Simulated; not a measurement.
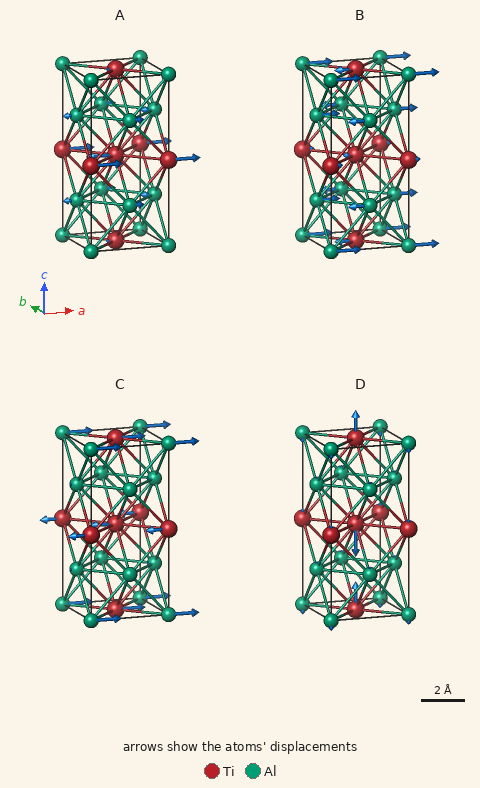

Four optical modes of a crystal of Ti3Al5 at the zone centre, in no order (one member of each degenerate set). Displacements are drawn as blue arrows; their common scale and sign are arbitrary. A ball-and-stick model of the cell of the calculation, seen slightly off an axis.

The calculation used DFT LDA, scalar-relativistic, plane waves, PAW. Settings: plane-wave cutoff 420 eV; k-point mesh 10 × 10 × 4; occupations fermi dirac; smearing width 0.15 eV; no spin polarisation.

The frequencies depend somewhat on the k-mesh and the smearing.

**Rank the modes by frequency, softest first.**

D (135 cm⁻¹), C (177 cm⁻¹), A (292 cm⁻¹), B (344 cm⁻¹). D, A₂u: The Ti (1d) and Al (1a) sublattices move against the Ti (1c) and Ti (1b) and Al (4i) sublattices, along c; the kinetic energy is shared as Ti 98 %, Al 2 %. C, E_u: The Al (1a) and Ti (1c) sublattices move against the Ti (1d) and Ti (1b) and Al (4i) sublattices, along a; the kinetic energy is shared as Ti 77 %, Al 23 %. A, E_u: The Al (1a) atoms hardly move; all motion is along a; the kinetic energy is shared as Ti 87 %, Al 13 %. B, E_u: All motion is along a; the kinetic energy is shared as Al 78 %, Ti 22 %. The crystal is metallic in this run.

Time and hardware: a run of the LDA phonon calculation behind this needed 2.7 min on 2 threads of virtual AMD Turin (Zen 5), with a peak memory of 1.8 GiB. The command was `dft run input.yaml --threads 2 --pin off --max-ram 6144MiB --backend cpu --events-out ev --progress --plain --runs-dir out`. The host was shared, so the time is rough. The program was a development build.
